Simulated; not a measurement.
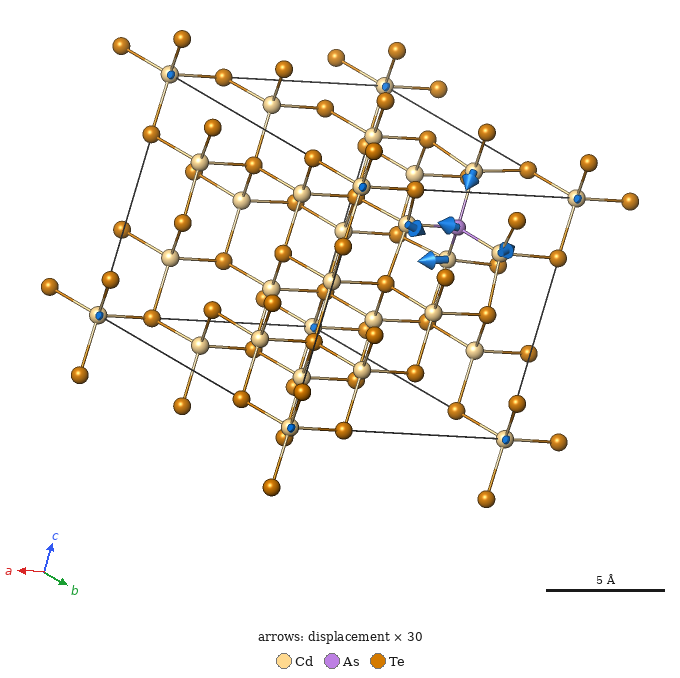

A relaxation of a defect cell of composition Cd16Te15As (cell charge −1). The starting structure is drawn; blue arrows show the displacements, 30 times their true length.

A ball-and-stick model of the cell of the calculation, seen from a free direction.

Case: As on a Te site (c), charge -1, atoms relaxed at the host's cell.

Level of theory: DFT LDA, scalar-relativistic, plane waves, PAW.

The input:
```yaml
crystal:
  lattice:
    - [-6.4091881747, 6.4091881747, -6.4091881747]
    - [6.4091881747, 6.4091881747, 6.4091881747]
    - [6.4091881747, -6.4091881747, -6.4091881747]
  atoms:
    - { symbol: Cd, position: [0.2485183331, 0.7494882565, -0.0176813161] }
    - { symbol: Cd, position: [-0.0011075253, -0.0013945523, -0.0010980551] }
    - { symbol: Cd, position: [0.4827194655, 0.7503269787, 0.751944218] }
    - { symbol: Cd, position: [0.7494672376, 0.2499257271, 0.0016971809] }
    - { symbol: Cd, position: [0.2530835012, -0.0196907696, 0.7498315494] }
    - { symbol: Cd, position: [0.4982131335, 0.4990421623, -0.0009615809] }
    - { symbol: Cd, position: [0.0011946938, 0.2503724549, 0.7504515223] }
    - { symbol: Cd, position: [0.7500694766, 0.7501217003, 0.5019363268] }
    - { symbol: Cd, position: [0.49827154, -0.0011646496, 0.4992983265] }
    - { symbol: Cd, position: [0.7501483284, 0.5015014462, 0.7504074614] }
    - { symbol: Cd, position: [0.0011725661, 0.7501525788, 0.2507237671] }
    - { symbol: Cd, position: [0.2497434038, 0.2508662623, 0.502047261] }
    - { symbol: Cd, position: [0.0162823285, 0.5216877381, 0.5221865077] }
    - { symbol: Cd, position: [0.749430319, 0.0011905308, 0.250013441] }
    - { symbol: Cd, position: [0.5006348077, 0.2494725651, 0.2497741909] }
    - { symbol: Cd, position: [0.2498458218, 0.5016335658, 0.2511721175] }
    - { symbol: As, position: [0.2461923266, 0.749847802, 0.7500343216] }
    - { symbol: Te, position: [0.0030534858, -4.75603e-05, 0.7503337376] }
    - { symbol: Te, position: [0.4997434487, 0.750357317, 0.5037460889] }
    - { symbol: Te, position: [0.7497769366, 0.2500907441, 0.7504998117] }
    - { symbol: Te, position: [0.2497026198, 0.0002518864, 0.5033912825] }
    - { symbol: Te, position: [0.4998135231, 0.5034344617, 0.7506068447] }
    - { symbol: Te, position: [-0.0002764041, 0.253394513, 0.500564016] }
    - { symbol: Te, position: [0.7497352579, 0.7501123117, 0.2504582184] }
    - { symbol: Te, position: [0.4965988435, -0.0031552181, 0.2470847446] }
    - { symbol: Te, position: [0.7526319347, 0.5000128253, 0.5003183937] }
    - { symbol: Te, position: [0.0029854324, 0.7500213405, 0.0002675348] }
    - { symbol: Te, position: [0.24976281, 0.2500910106, 0.2504726208] }
    - { symbol: Te, position: [-0.0001130194, 0.5003432458, 0.2538017035] }
    - { symbol: Te, position: [0.7469093785, -0.0028056042, -0.0025808245] }
    - { symbol: Te, position: [0.4965295154, 0.2468191529, -0.0028646168] }
    - { symbol: Te, position: [0.2496700952, 0.5030768008, 0.0005583813] }
  host:
    lattice:
      - [0.0, 3.2045940873, 3.2045940873]
      - [3.2045940873, 0.0, 3.2045940873]
      - [3.2045940873, 3.2045940873, 0.0]
    atoms:
      - { symbol: Cd, position: [0.0, 0.0, 0.0] }
      - { symbol: Te, position: [0.75, 0.75, 0.75] }
total_charge: -1
basis:
  ecutwfc: 420
  xc_grid: 2
kpoints:
  mp_grid: { grid: [2, 2, 2], shift: [0.5, 0.5, 0.5] }
hamiltonian:
  xc: lda
scf:
  occupations: { method: gaussian, width: 0.01 }
output:
  forces: true
  stress: false
  eigenvalues: true
  charged_corrections:
    defect_position: [0.25, 0.75, 0.75]
    epsilon: [[11.8891, 0.0, 0.0], [0.0, 11.8891, 0.0], [0.0, 0.0, 11.8891]]
relax:
  adjacent_minimum: "off"
  f_tol: 0.025
  max_steps: 45
```

Command:
```bash
dft run input.yaml --threads 4 --pin off --max-ram 8192MiB --backend cpu --events-out ev --progress --plain --runs-dir out
```

> What happened in the run?

The energy falls by 29.6 meV per cell of the calculation in 2 accepted moves (3 points after the start). The largest force component goes from 0.39 to 0.0031 eV/Å. 1 step only repeated the SCF at the same geometry. The atom that moves furthest is Cd13 (0.049 Å roughly along +a). Largest moves by element: Cd 0.049 Å, As 0.037 Å, Te 0.006 Å. The cell stays as it was. Some distances before and after: Cd3–As17 2.617 → 2.545 Å, Cd13–Te26 2.775 → 2.822 Å, Cd5–Te18 2.857 → 2.825 Å, Cd1–As17 2.571 → 2.545 Å.

Limits of the set-up: the cell is charged, on a uniform background, and energies carry no finite-size correction.

Time and hardware: the LDA relaxation behind this (32 atoms in its input) took 3.4 min of wall time on 4 threads of Intel Xeon at 2.7 GHz, with a peak memory of 5.8 GiB. The machine was shared, so the time is rough. The program was a development build.
